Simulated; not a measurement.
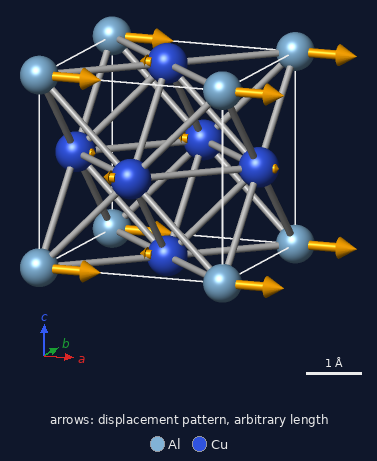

One vibrational mode of solid AlCu3 at the zone centre. The orange arrows give the relative displacements of the atoms. The picture is a ball-and-stick view of the cell of the calculation, seen slightly off an axis.

Computed with DFT LDA, scalar-relativistic, plane waves, PAW.

Input
```yaml
crystal:
  lattice:
    - [3.5895989799, 0.0, 0.0]
    - [0.0, 3.5895989799, 0.0]
    - [0.0, 0.0, 3.5895989799]
  atoms:
    - { symbol: Al, position: [0.0, 0.0, 0.0] }
    - { symbol: Cu, position: [0.5, 0.5, 0.0] }
    - { symbol: Cu, position: [0.5, 0.0, 0.5] }
    - { symbol: Cu, position: [0.0, 0.5, 0.5] }
basis:
  ecutwfc: 420
kpoints:
  mp_grid: { grid: [12, 12, 12] }
hamiltonian:
  xc: lda
scf:
  occupations: { method: fermi_dirac, width: 0.15 }
output:
  eigenvalues: true
phonons:
  method: dfpt
  eigenvectors: true
```

Command:
```bash
dft run input.yaml --threads 1 --pin off --max-ram 3072MiB --backend cpu --events-out ev --progress --plain --runs-dir out
```

The frequencies depend somewhat on the k-mesh and the smearing.

Question: Describe the mode and give its frequency.

Answer: This is the T₁u mode (triply degenerate; one member of the set is drawn) at 311 cm⁻¹, the highest optical level, infrared-active by symmetry. All motion is along a; the kinetic energy is shared as Al 74 %, Cu 26 %. In this calculation the crystal has no gap, so free carriers would screen its infrared response.

Timing: a run of the LDA phonon calculation behind this needed 2.5 min of wall time on one thread of Intel Xeon Platinum 8488C (Sapphire Rapids), with a peak memory of 2 GiB. The host was shared, and the program was a development build.
